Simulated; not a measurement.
This input was run:

```yaml
crystal:
  lattice:
    - [3.25, 0.0, 0.0]
    - [-1.625, 2.8145825623, 0.0]
    - [0.0, 0.0, 4.48]
  atoms:
    - { symbol: Mn, position: [0.0, 0.0, 0.0], spin: 4.0 }
    - { symbol: O, position: [0.6666666667, 0.3333333333, 0.774] }
    - { symbol: O, position: [0.3333333333, 0.6666666667, 0.226] }
    - { symbol: H, position: [0.6666666667, 0.3333333333, 0.554] }
    - { symbol: H, position: [0.3333333333, 0.6666666667, 0.446] }
kpoints:
  mp_grid: { grid: [9, 9, 6] }
  band_path:
    path:
      - [0.0, 0.0, 0.0]
      - [0.5, 0.0, 0.0]
      - [0.3333333333, 0.3333333333, 0.0]
      - [0.0, 0.0, 0.0]
      - [0.0, 0.0, 0.5]
      - [0.5, 0.0, 0.5]
      - [0.3333333333, 0.3333333333, 0.5]
      - [0.0, 0.0, 0.5]
    npoints: 8
scf:
  occupations: { method: fermi_dirac, width: 0.05 }
hamiltonian:
  xc: r2scan
  pseudopotentials: { kind: all_electron, lapw: { basis_error: 0.002 } }
magnetization:
  spin_polarized: true
output:
  forces: true
  stress: true
  eigenvalues: true
```

System: MnH$_{2}$O$_{2}$, space group P-3m1 (No. 164), 5 atoms in the cell.

Method: r2SCAN, all-electron LAPW, collinear spin, ferromagnetic start, no spin-orbit coupling, 9×9×6 k mesh.

What does the calculation give for the electronic structure? The path is Γ–M–K–Γ–A–L–H–A.

The bands leave a gap. The gap along this path is 0.94 eV and indirect, from the valence-band top at A to the conduction-band bottom at Γ; the smallest direct gap within one spin is 1.12 eV, at Γ. The top filled level has spin up and the bottom empty one spin up. The two spin channels differ: the cell has a net moment of 5.0 μB, with spin up in the majority.

The run ends ferromagnetic, with 5.00 μB a cell. A cell with one magnetic atom can't hold antiferromagnetic order, which such compounds often take. Forces of over 1 eV/Å show positions far from the minimum, so gaps and moduli don't describe the material at rest. LDA, GGA and most meta-GGA functionals understate gaps. The cell is at 7 GPa in this functional.

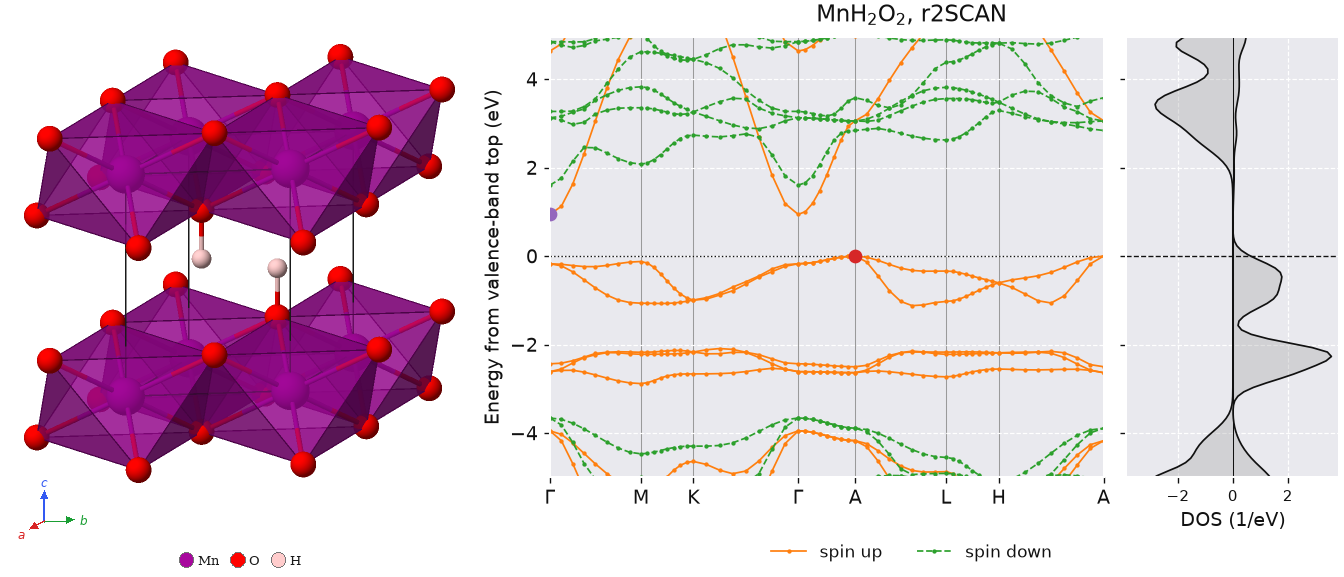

Band structure and density of states, beside the structure. Energies are counted from the top of the valence band. The path runs straight from each named point to the next. Spin-down states are drawn negative. The DOS curve is built from the levels of the k mesh with Gaussians 0.55 eV wide, which also blur the band edges; ripples of that width can come from the mesh.

The r2SCAN band structure behind this (5 atoms in its input) needed 27 s on 4 threads of Intel Xeon 6975P-C (Granite Rapids), with a peak memory of 1.1 GiB. The command was `dft run input.yaml --threads 4 --pin off --max-ram 14336MiB --backend cpu --events-out ev --progress --plain --runs-dir out`. The host was shared, so the time is rough. The program was a development build.
